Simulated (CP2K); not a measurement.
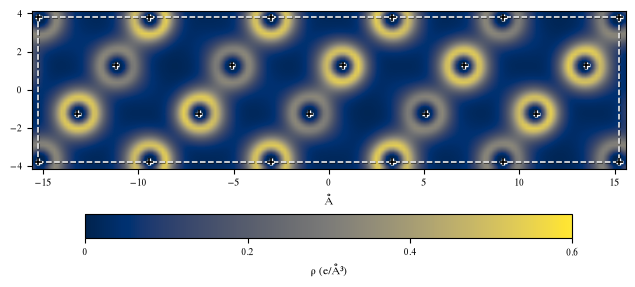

The valence pseudo-density on a plane through atoms (crosses mark nuclei in the plane).

Theory: CP2K, Kohn-Sham DFT of a periodic cell, PBE, GTH-PBE with UZH-TZVP basis.

Candidates:
A. Zr (slab), a = 3.19 Å, b = 3.19 Å, c = 24.02 Å, α = 90.00°, β = 90.00°, γ = 90.00°. Not relaxed (largest force component 0.7 eV/Å).
B. Pt3Rh4 (slab), a = 2.74 Å, b = 2.74 Å, c = 28.43 Å, α = 90.00°, β = 90.00°, γ = 120.00°. 
C. Bi2Te3, a = 4.39 Å, b = 4.39 Å, c = 30.50 Å, α = 90.00°, β = 90.00°, γ = 120.00°. Space group R-3m; computed pressure about 2 GPa in this cell.

### Which system is this?

Candidate C: Bi2Te3 on the (110) plane of the conventional cell, which holds Bi and Te. Bi–Te (3.07 Å): ρ is about 0.26 e/Å³ halfway. Bi–Te (3.25 Å): ρ at the midpoint is about 0.19 e/Å³.

Timing: 3 timed runs behind this took 2 to 4.5 min of wall time each, on 2 MPI ranks of Arm Neoverse V1 or Intel Xeon 6975P-C (Granite Rapids). Of these: PBE single point, 2.5 min. The hosts were shared, so the times are rough.
